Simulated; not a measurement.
# ZnSnAs2: a trial structure relaxed, part 2 of 4

Where does ZnSnAs2 go from the start given, structure reported for this formula (I-42d, No. 122)?

DFT PBE, scalar-relativistic, plane waves, PAW. Earlier steps stand in the parts before.

## Step 3: A loose first relaxation

File input.yaml:

```yaml
crystal:
  lattice:
    - [-2.9255, 2.9255, 5.851]
    - [2.9255, -2.9255, 5.851]
    - [2.9255, 2.9255, -5.851]
  atoms:
    - { symbol: Zn, position: [0.0, 0.0, 0.0] }
    - { symbol: Zn, position: [0.75, 0.25, 0.5] }
    - { symbol: Sn, position: [0.5, 0.5, 0.0] }
    - { symbol: Sn, position: [0.25, 0.75, 0.5] }
    - { symbol: As, position: [0.375, 0.362, 0.487] }
    - { symbol: As, position: [0.638, 0.125, 0.013] }
    - { symbol: As, position: [0.875, 0.888, 0.513] }
    - { symbol: As, position: [0.112, 0.625, 0.987] }
basis:
  ecutwfc: 420
kpoints:
  mp_grid: { grid: [4, 4, 4] }
hamiltonian:
  xc: pbe
scf:
  occupations: { method: gaussian, width: 0.1 }
  lower_state_search: "off"
output:
  forces: true
  stress: true
  eigenvalues: true
relax:
  adjacent_minimum: "off"
  f_tol: 0.04
  max_steps: 70
  cell: { stress_tol: 0.4 }
```

Launch:

```bash
$ dft run input.yaml --threads 1 --pin off --max-ram 2560MiB --backend cpu --events-out ev --progress --plain --runs-dir out
```

Output:

```text
Warning: RAYON_NUM_THREADS=1 ignored (pool sized by the plan → 1); use --threads N
Engine: dft, aarch64-unknown-linux-gnu
Pseudopotentials: kind: paw
Pseudopotential: Zn, paw, valence charge 12, recommended cutoff 420 eV (normal), Zn.paw
Pseudopotential: Sn, paw, valence charge 14, recommended cutoff 420 eV (normal), Sn.paw
Pseudopotential: As, paw, valence charge 15, recommended cutoff 420 eV (normal), As.paw
Functional definition: PBE
  parameter kappa = 0.804
  parameter beta = 0.06672455060314922
  exchange = pbe_x(kappa = kappa, mu = beta*pi^2/3)
  correlation = pbe_c(beta = beta)
Crystal: 8 atoms, lattice volume = 200.304 Å³
Basis set: ecut = 420 eV, 3907 PW (Γ), exchange–correlation on 96×96×96 points (8 copies of the dense FFT grid, shifted against one another)
Bands: 68, of which v1, the nominal top of the filled ones, is band 56 counted from 1 (55 counted from 0)
Symmetry: 8 space group operations
Space group: I-42d (ITA 122), of the structure as read, at distance tolerance 5.9e-5 Å
k-points: 13 of 64 (time reversal used)
Non-local potential: Zn, projectors of the file, l = 0: 2, l = 1: 2, l = 2: 3, l = 3: 1
Non-local potential: Sn, projectors of the file, l = 0: 2, l = 1: 2, l = 2: 2, l = 3: 2
Non-local potential: As, projectors of the file, l = 0: 2, l = 1: 2, l = 2: 3, l = 3: 1
PAW form: soft (Blöchl's): semilocal exchange-correlation on the pseudo side does not see the compensation charge
PAW one-centre angular grid: Zn, 590 points (default); XC on 64 Gauss nodes
PAW one-centre angular grid: Sn, 590 points (default); XC on 64 Gauss nodes
PAW one-centre angular grid: As, 590 points (default); XC on 64 Gauss nodes
Initial density: superposition of atomic densities (neutral atoms: chi_scale 0, normalization atom), corrected by the library's trained network
Initial wavefunctions: pseudopotential atomic-orbital guess
Functional: x = pbe(κ = 0.804, μ = 0.2195149727645171), c = pbe(β = 0.06672455060314922)
SCF iter   1: F=—  HF=-38112.357009 eV  |F-HF|=—  |Δ(HF+E_count)|=         —  Δρ=8.79e-4  dr2=2.09e-3  ethr=1.77e-3  ⟨swp⟩=6.7  Hψ=3544  notcnv=0  defer=5
preconditioner: auto → Resta (q_TF=auto, 2.476 Å⁻¹)  ε∞=3.5  [insulator: Δε(μ)=0.718 eV  Ē_g=14.043 eV  σ=0.100 eV  W_gap=0.62  n_scr=60 (ndim 8)  ℏωp=22.3 eV  f_vac=0.085  D(μ)=0.54/eV (n_scr^D=0)  ε∞_Penn≈3.5]
SCF iter   2: F=—  HF=-38112.354674 eV  |F-HF|=—  |Δ(HF+E_count)|=   2.34e-3  Δρ=5.21e-4  dr2=6.33e-4  ethr=1.87e-6  ⟨swp⟩=2.1  Hψ=1756  notcnv=0  defer=6
SCF iter   3: F=—  HF=-38112.354612 eV  |F-HF|=—  |Δ(HF+E_count)|=   6.14e-5  Δρ=2.61e-4  dr2=1.78e-4  ethr=5.65e-7  ⟨swp⟩=2.0  Hψ=1274  notcnv=0  defer=6
SCF iter   4: F=—  HF=-38112.354690 eV  |F-HF|=—  |Δ(HF+E_count)|=   7.74e-5  Δρ=9.45e-5  dr2=2.63e-5  ethr=1.59e-7  ⟨swp⟩=2.0  Hψ=1274  notcnv=0  defer=6
SCF iter   5: F=—  HF=-38112.354675 eV  |F-HF|=—  |Δ(HF+E_count)|=   1.46e-5  Δρ=6.22e-5  dr2=6.58e-6  ethr=2.35e-8  ⟨swp⟩=2.0  Hψ=1534  notcnv=0  defer=6
SCF iter   6: F=—  HF=-38112.354677 eV  |F-HF|=—  |Δ(HF+E_count)|=   1.91e-6  Δρ=3.12e-5  dr2=2.24e-6  ethr=5.87e-9  ⟨swp⟩=2.0  Hψ=1128  notcnv=0  defer=6
SCF iter   7: F=—  HF=-38112.354677 eV  |F-HF|=—  |Δ(HF+E_count)|=   3.58e-7  Δρ=9.73e-6  dr2=1.74e-7  ethr=2.00e-9  ⟨swp⟩=2.0  Hψ=1534  notcnv=0  defer=6
SCF iter   8: F=-38112.354678 eV  HF=-38112.354678 eV  |F-HF|=1.42e-8  |Δ(HF+E_count)|=   2.42e-7  Δρ=2.16e-6  dr2=9.72e-9  ethr=8.93e-11  ⟨swp⟩=8.9  Hψ=3955  notcnv=0
SCF 1 converged in 8 iterations: F = -38112.354678 eV  dr2 = 9.72e-9
relax step   1: F+E_penalty+E_count = -38112.35467774 eV  Δ(F+E_penalty+E_count) = +0.000e0 eV  max|allowed force component| = 6.852e-1 eV/Å  Δτ_max = 0.0000 Å  P = +3.457 GPa  Ω = 200.304 Å³  (8 SCF iters, dr2 threshold 1.00e-7 eV, accepted)
Crystal: 8 atoms, lattice volume = 214.813 Å³
Basis set: ecut = 420 eV, 4187 PW (Γ), exchange–correlation on 96×96×96 points (8 copies of the dense FFT grid, shifted against one another)
Initial density: handed on by an earlier stage of this run
Initial wavefunctions: those handed on with the density
iter 1 solved again at ethr=4.07e-5 eV; its pass at ethr=3.10e-3 eV (dr2=4.56e-2 eV) is discarded
SCF iter   1: F=—  HF=-38112.497272 eV  |F-HF|=—  |Δ(HF+E_count)|=         —  Δρ=5.02e-3  dr2=4.56e-2  ethr=4.07e-5  ⟨swp⟩=2.0  Hψ=4482  notcnv=0
preconditioner: auto → Resta (q_TF=auto, 2.448 Å⁻¹)  ε∞=3.5  [insulator: Δε(μ)=0.378 eV  Ē_g=13.698 eV  σ=0.100 eV  W_gap=0.54  n_scr=60 (ndim 8)  ℏωp=21.5 eV  f_vac=0.113  D(μ)=0.47/eV (n_scr^D=0)  ε∞_Penn≈3.5]
SCF iter   2: F=—  HF=-38112.493496 eV  |F-HF|=—  |Δ(HF+E_count)|=   3.78e-3  Δρ=2.74e-3  dr2=1.29e-2  ethr=4.07e-5  ⟨swp⟩=1.7  Hψ=900  notcnv=0
SCF iter   3: F=—  HF=-38112.495158 eV  |F-HF|=—  |Δ(HF+E_count)|=   1.66e-3  Δρ=6.06e-4  dr2=8.70e-4  ethr=1.16e-5  ⟨swp⟩=2.0  Hψ=1404  notcnv=0
SCF iter   4: F=—  HF=-38112.495219 eV  |F-HF|=—  |Δ(HF+E_count)|=   6.02e-5  Δρ=3.88e-4  dr2=2.29e-4  ethr=7.77e-7  ⟨swp⟩=2.0  Hψ=1613  notcnv=0
SCF iter   5: F=—  HF=-38112.495275 eV  |F-HF|=—  |Δ(HF+E_count)|=   5.62e-5  Δρ=1.45e-4  dr2=5.29e-5  ethr=2.04e-7  ⟨swp⟩=2.0  Hψ=1171  notcnv=0
SCF iter   6: F=—  HF=-38112.495300 eV  |F-HF|=—  |Δ(HF+E_count)|=   2.49e-5  Δρ=5.73e-5  dr2=9.66e-6  ethr=4.73e-8  ⟨swp⟩=2.0  Hψ=1613  notcnv=0
SCF iter   7: F=—  HF=-38112.495316 eV  |F-HF|=—  |Δ(HF+E_count)|=   1.64e-5  Δρ=1.90e-5  dr2=9.85e-7  ethr=8.62e-9  ⟨swp⟩=2.0  Hψ=1223  notcnv=0
SCF iter   8: F=-38112.495319 eV  HF=-38112.495318 eV  |F-HF|=1.30e-7  |Δ(HF+E_count)|=   2.27e-6  Δρ=4.75e-6  dr2=5.13e-8  ethr=7.14e-10  ⟨swp⟩=6.9  Hψ=3807  notcnv=0
SCF 2 converged in 8 iterations: F = -38112.495319 eV  dr2 = 5.13e-8
relax step   2: F+E_penalty+E_count = -38112.49531857 eV  Δ(F+E_penalty+E_count) = -1.406e-1 eV  max|allowed force component| = 3.122e-1 eV/Å  Δτ_max = 0.0972 Å  P = -1.223 GPa  Ω = 214.813 Å³  energy of the carried Pulay correction = -3.813e-3 eV  (8 SCF iters, dr2 threshold 8.00e-7 eV, accepted)
Crystal: 8 atoms, lattice volume = 210.916 Å³
Basis set: ecut = 420 eV, 4111 PW (Γ), exchange–correlation on 96×96×96 points (8 copies of the dense FFT grid, shifted against one another)
iter 1 solved again at ethr=3.39e-6 eV; its pass at ethr=3.10e-3 eV (dr2=3.79e-3 eV) is discarded
SCF iter   1: F=—  HF=-38112.537891 eV  |F-HF|=—  |Δ(HF+E_count)|=         —  Δρ=1.53e-3  dr2=3.80e-3  ethr=3.39e-6  ⟨swp⟩=2.0  Hψ=4481  notcnv=0
preconditioner: auto → Resta (q_TF=auto, 2.455 Å⁻¹)  ε∞=3.5  [insulator: Δε(μ)=0.524 eV  Ē_g=13.782 eV  σ=0.100 eV  W_gap=0.66  n_scr=60 (ndim 8)  ℏωp=21.7 eV  f_vac=0.092  D(μ)=0.48/eV (n_scr^D=0)  ε∞_Penn≈3.5]
SCF iter   2: F=—  HF=-38112.537587 eV  |F-HF|=—  |Δ(HF+E_count)|=   3.05e-4  Δρ=8.37e-4  dr2=1.11e-3  ethr=3.39e-6  ⟨swp⟩=1.3  Hψ=893  notcnv=0
SCF iter   3: F=—  HF=-38112.537701 eV  |F-HF|=—  |Δ(HF+E_count)|=   1.14e-4  Δρ=2.62e-4  dr2=1.17e-4  ethr=9.89e-7  ⟨swp⟩=2.0  Hψ=1613  notcnv=0
SCF iter   4: F=—  HF=-38112.537631 eV  |F-HF|=—  |Δ(HF+E_count)|=   6.94e-5  Δρ=1.22e-4  dr2=2.17e-5  ethr=1.04e-7  ⟨swp⟩=2.0  Hψ=1613  notcnv=0
SCF iter   5: F=—  HF=-38112.537637 eV  |F-HF|=—  |Δ(HF+E_count)|=   5.53e-6  Δρ=4.33e-5  dr2=4.72e-6  ethr=1.94e-8  ⟨swp⟩=3.0  Hψ=1613  notcnv=0
SCF iter   6: F=-38112.537640 eV  HF=-38112.537639 eV  |F-HF|=1.18e-6  |Δ(HF+E_count)|=   2.51e-6  Δρ=1.55e-5  dr2=7.41e-7  ethr=7.14e-10  ⟨swp⟩=3.7  Hψ=3683  notcnv=0
SCF 3 converged in 6 iterations: F = -38112.537640 eV  dr2 = 7.41e-7
relax step   3: F+E_penalty+E_count = -38112.53764044 eV  Δ(F+E_penalty+E_count) = -4.232e-2 eV  max|allowed force component| = 3.210e-2 eV/Å  Δτ_max = 0.0304 Å  P = -0.157 GPa  Ω = 210.916 Å³  energy of the carried Pulay correction = -2.815e-3 eV  (6 SCF iters, dr2 threshold 8.00e-7 eV, accepted)
Basis set: ecut = 420 eV, 4111 PW (Γ), exchange–correlation on 100×100×100 points (8 copies of the dense FFT grid, shifted against one another)
Initial wavefunctions: pseudopotential atomic-orbital guess (no wavefunctions were taken with the density)
iter 1 solved again at ethr=3.54e-7 eV; its pass at ethr=3.10e-3 eV (dr2=3.97e-4 eV) is discarded
SCF iter   1: F=—  HF=-38112.535909 eV  |F-HF|=—  |Δ(HF+E_count)|=         —  Δρ=2.96e-4  dr2=7.35e-6  ethr=3.54e-7  ⟨swp⟩=3.0  Hψ=5444  notcnv=0
preconditioner: auto → Resta (q_TF=auto, 2.455 Å⁻¹)  ε∞=3.5  [insulator: Δε(μ)=0.519 eV  Ē_g=13.783 eV  σ=0.100 eV  W_gap=0.66  n_scr=60 (ndim 8)  ℏωp=21.7 eV  f_vac=0.096  D(μ)=0.48/eV (n_scr^D=0)  ε∞_Penn≈3.5]
SCF iter   2: F=—  HF=-38112.539351 eV  |F-HF|=—  |Δ(HF+E_count)|=   3.44e-3  Δρ=1.59e-4  dr2=5.40e-6  ethr=6.57e-9  ⟨swp⟩=2.0  Hψ=1613  notcnv=0
SCF iter   3: F=—  HF=-38112.540389 eV  |F-HF|=—  |Δ(HF+E_count)|=   1.04e-3  Δρ=5.31e-5  dr2=3.57e-7  ethr=4.82e-9  ⟨swp⟩=2.0  Hψ=1170  notcnv=0
SCF iter   4: F=—  HF=-38112.540529 eV  |F-HF|=—  |Δ(HF+E_count)|=   1.40e-4  Δρ=5.45e-6  dr2=3.29e-8  ethr=3.18e-10  ⟨swp⟩=2.0  Hψ=1223  notcnv=0
SCF iter   5: F=—  HF=-38112.540529 eV  |F-HF|=—  |Δ(HF+E_count)|=   7.00e-7  Δρ=2.35e-6  dr2=9.96e-9  ethr=2.94e-11  ⟨swp⟩=2.9  Hψ=1523  notcnv=0
SCF iter   6: F=-38112.540529 eV  HF=-38112.540529 eV  |F-HF|=1.78e-9  |Δ(HF+E_count)|=   3.26e-8  Δρ=8.51e-7  dr2=1.92e-9  ethr=4.57e-12  ⟨swp⟩=5.5  Hψ=3267  notcnv=0
SCF 4 converged in 6 iterations: F = -38112.540529 eV  dr2 = 1.92e-9
relax step   4: F+E_penalty+E_count = -38112.54052942 eV  Δ(F+E_penalty+E_count) = -2.889e-3 eV  max|allowed force component| = 3.211e-2 eV/Å  Δτ_max = 0.0000 Å  P = -0.155 GPa  Ω = 210.916 Å³  stress off target by 1.73e-1 GPa  SCF on the basis re-selected at this cell (its energy is not comparable with the rows above)  (6 SCF iters)
basis re-selected at this cell: Δ(F+E_penalty+E_count) = -2.889e-3 eV, ΔP = +0.002 GPa vs the last step (what re-selecting the basis moved, of the pressure what is left beyond the Pulay correction that the steps carried, after the strain that the cell walked since its last selection, with what the two solves' SCF thresholds leave and, on support functions, any second-order correction that the steps lacked; it is no measure of the basis error at this ecutwfc). The dense FFT grid was sized anew with the basis: this SCF ran on 50×50×50 points, the steps before it on 48×48×48, so part of this shift can come from that change (see relax.cell in the input reference). This SCF's stress stands 1.73e-1 GPa from its target on what of the cell is left free (relax.cell.stress_tol is 4.00e-1 GPa) and its largest allowed force component is 3.21e-2 eV/Å (relax.f_tol is 4.00e-2 eV/Å): within both
SCF converged after 6 iterations
Free energy (F): -38112.540529 eV
Harris-Foulkes:  -38112.540529 eV  (|F-HF|=1.78e-9)
Internal energy: -38112.538114 eV  (E = F + TS)
E sigma→0 (E₀):  -38112.539322 eV
Entropy (-TS):   -0.002416 eV (-0.302 meV/atom)
Fermi energy:    7.546988 eV
--- Per-component energies (eV) ---
  E_band       = -1295.968249
  E_kinetic    = 1045.032436
  E_local      = -13848.297446  (includes V_loc(G=0)·N_el)
  E_nonlocal   = -1521.429251
  E_hartree    = 7108.236659
  E_xc         = -1353.289855
  E_vxc        = -609.216346  (∫ρ·V_xc dr)
  E_paw        = -19270.784848  (= ΣΔE_a)
  E_vpaw       = -578.530549  (= ΣTr[D̂ρ^β])
  E_aug_tail   = -0.000685  (compensation charges beyond the density's cutoff)
  E_ewald      = -10272.005125
  E_smearing   = -0.002416  (= −TS)
  E_closure    = -0.000000  (closes the sum)
  Σ components = -38112.540529   (vs F -38112.540529, Δ=0.00e0)
--- Forces (eV/Å), atoms counted from 1 ---
  atom   1  Zn     0.00000000     0.00000000     0.00000000
  atom   2  Zn     0.00000000     0.00000000    -0.00000000
  atom   3  Sn     0.00000000     0.00000000     0.00000000
  atom   4  Sn     0.00000000     0.00000000     0.00000000
  atom   5  As     0.03210714     0.00000000     0.00000000
  atom   6  As    -0.00000000    -0.03210714     0.00000000
  atom   7  As    -0.03210714    -0.00000000     0.00000000
  atom   8  As     0.00000000     0.03210714     0.00000000
  max |Σ_I F_I| component: 2.82e-17 eV/Å
--- Stress (GPa, compression-positive) ---
       -0.145729      -0.000000      -0.000000
       -0.000000      -0.145729       0.000000
        0.000000      -0.000000      -0.173344
  P = ⅓ Tr σ = -0.1549 GPa (-1.549 kbar)
--- Band table (eV; the first three rows and the last of 13) ---
  k-point 0: bands = ["-27.7419", "-27.7418", "-27.7412", "-27.7412", "-27.7400", "-27.7398", "-27.7398", "-27.7398", "-27.6760", "-27.6757", "-27.6755", "-27.6755", "-27.6546", "-27.6543", "-27.6536", "-27.6536", "-27.6393", "-27.6392", "-27.6392", "-27.6392", "-14.0994", "-14.0980", "-14.0980", "-14.0860", "-14.0785", "-14.0785", "-14.0569", "-14.0541", "-14.0522", "-14.0489", "-4.6569", "-2.8750", "-2.8512", "-2.8512", "-0.1095", "0.6699", "0.6699", "0.6719", "0.7520", "0.7721", "0.8094", "0.8747", "0.9231", "0.9296", "0.9296", "1.1731", "2.5952", "4.2711", "4.2711", "4.3319", "4.3496", "5.1897", "5.1897", "7.2460", "7.5147", "7.5174", "7.5174", "8.8317", "8.9080", "10.6284", "10.6284", "10.7705", "11.7718", "11.7718", "11.8308", "11.9828", "12.7078", "12.7078"]
  k-point 1: bands = ["-27.7418", "-27.7417", "-27.7414", "-27.7414", "-27.7400", "-27.7399", "-27.7398", "-27.7398", "-27.6759", "-27.6757", "-27.6756", "-27.6756", "-27.6544", "-27.6541", "-27.6538", "-27.6538", "-27.6393", "-27.6393", "-27.6392", "-27.6392", "-14.0998", "-14.0976", "-14.0944", "-14.0868", "-14.0808", "-14.0808", "-14.0554", "-14.0532", "-14.0523", "-14.0494", "-4.3133", "-3.1700", "-3.1118", "-2.8948", "0.1583", "0.4961", "0.6704", "0.6755", "0.7852", "0.7892", "0.7963", "0.8059", "0.8284", "0.9008", "0.9550", "1.3686", "2.5556", "3.9372", "4.4055", "4.6862", "4.6938", "5.2337", "5.6955", "5.8761", "6.3998", "7.2953", "8.9450", "9.0224", "10.1239", "10.3276", "10.7996", "11.1520", "11.2326", "11.6356", "12.0026", "12.3960", "13.3191", "13.7262"]
  k-point 2: bands = ["-27.7416", "-27.7416", "-27.7415", "-27.7415", "-27.7400", "-27.7400", "-27.7398", "-27.7398", "-27.6757", "-27.6757", "-27.6757", "-27.6757", "-27.6541", "-27.6541", "-27.6539", "-27.6539", "-27.6393", "-27.6393", "-27.6392", "-27.6392", "-14.0984", "-14.0984", "-14.0888", "-14.0888", "-14.0837", "-14.0837", "-14.0533", "-14.0533", "-14.0511", "-14.0511", "-3.5986", "-3.5986", "-3.2304", "-3.2304", "0.3984", "0.3984", "0.6845", "0.6845", "0.7820", "0.7820", "0.8002", "0.8002", "0.8192", "0.8192", "1.0790", "1.0790", "2.7836", "2.7836", "4.4163", "4.4163", "6.0370", "6.0370", "6.4868", "6.4868", "6.7448", "6.7448", "8.0356", "8.0356", "9.9444", "9.9444", "11.4853", "11.4853", "11.5674", "11.5674", "12.7771", "12.7771", "12.9923", "12.9923"]
  k-point 12: bands = ["-27.7419", "-27.7419", "-27.7412", "-27.7412", "-27.7399", "-27.7399", "-27.7398", "-27.7398", "-27.6759", "-27.6759", "-27.6755", "-27.6755", "-27.6544", "-27.6544", "-27.6536", "-27.6536", "-27.6393", "-27.6393", "-27.6392", "-27.6392", "-14.1017", "-14.1017", "-14.0926", "-14.0926", "-14.0746", "-14.0746", "-14.0574", "-14.0574", "-14.0487", "-14.0487", "-3.9591", "-3.9591", "-2.8687", "-2.8687", "0.3337", "0.3337", "0.6931", "0.6931", "0.7394", "0.7394", "0.8381", "0.8381", "0.8578", "0.8578", "1.1535", "1.1535", "3.9790", "3.9790", "4.7994", "4.7994", "5.0030", "5.0030", "5.8961", "5.8961", "6.2611", "6.2611", "8.6477", "8.6477", "8.8338", "8.8338", "9.6139", "9.6139", "10.6785", "10.6785", "13.2068", "13.2068", "13.7626", "13.7626"]
--- Relaxed structure (3 steps of the walk, 3 accepted, 1 SCFs on fresh bases) ---
  F+E_penalty+E_count = -38112.54052942 eV   max|allowed force component| = 3.211e-2 eV/Å   (the final SCF, on the basis selected at the relaxed cell)
  cell:  # Å, volume = 210.9159 Å³
    - [-2.970809929978024, 2.970809929978024, 5.97447416324929]
    - [2.970809929978024, -2.970809929978024, 5.97447416324929]
    - [2.970809929978024, 2.970809929978024, -5.97447416324929]
  atoms:
    - { symbol: Zn, position: [3.7060405827568165e-19, -2.964832466205453e-19, 7.412081165513633e-20] }
    - { symbol: Zn, position: [0.7500000000000001, 0.24999999999999994, 0.5000000000000001] }
    - { symbol: Sn, position: [0.49999999999999994, 0.49999999999999994, 7.412081165513652e-20] }
    - { symbol: Sn, position: [0.24999999999999994, 0.7500000000000001, 0.5000000000000001] }
    - { symbol: As, position: [0.37499999999999994, 0.35057301080029996, 0.4755730108003] }
    - { symbol: As, position: [0.6494269891997, 0.12499999999999994, 0.02442698919969999] }
    - { symbol: As, position: [0.875, 0.8994269891996998, 0.5244269891997] }
    - { symbol: As, position: [0.1005730108003, 0.6249999999999998, 0.9755730108002998] }
```

Wall time 86 s (1 thread of Arm Neoverse V1, shared host); peak memory 0.54 GiB.

Step by step:

| step | E - E(step 1) (eV/cell) | largest force component (eV/Å) | pressure (GPa) | volume (Å³) |
| --- | --- | --- | --- | --- |
| 1 | 0.0000 | 0.6852 | 3.46 | 200.30 |
| 2 | -0.1406 | 0.3122 | -1.22 | 214.81 |
| 3 | -0.1830 | 0.0321 | -0.16 | 210.92 |
| 4 | -0.1859 | 0.0321 | -0.15 | 210.92 |

Step 1 is the start. Step 4 repeats the geometry before it on a plane-wave basis chosen anew for that cell, so its energy need not be comparable with the rows above.

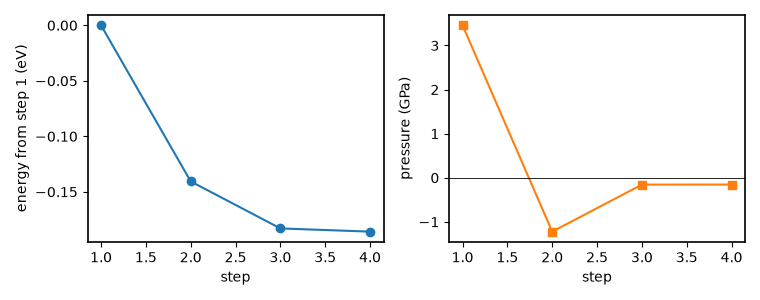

Energy and pressure along the relaxation.

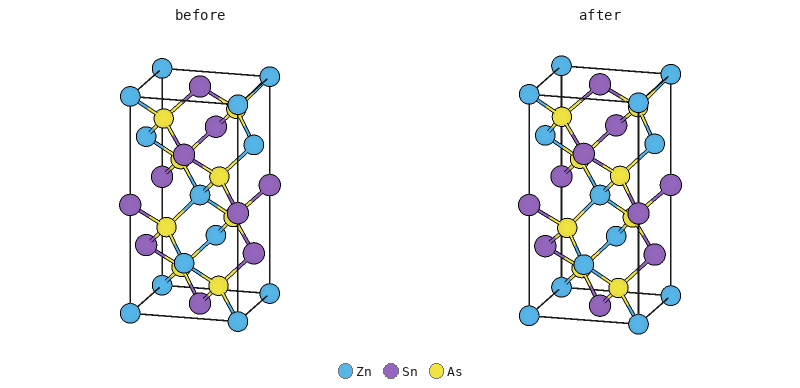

The structure before (left) and after (right) the relaxation, drawn at the same scale.

Lengths and angles in the start's conventional setting:

|  | before | after | change |
| --- | --- | --- | --- |
| a (Å) | 5.851 | 5.942 | +1.5 % |
| b (Å) | 5.851 | 5.942 | +1.5 % |
| c (Å) | 11.702 | 11.949 | +2.1 % |
| volume (Å³/atom) | 25.04 | 26.36 | +5.3 % |
| shortest distance (Å) | 2.490 | 2.497 | +0.3 % |
| space group (0.01 Å) | I-42d | I-42d | same |

The run keeps the 8 symmetry operations of the start, so it could not have lowered the symmetry.

[end of part 2 of 4]
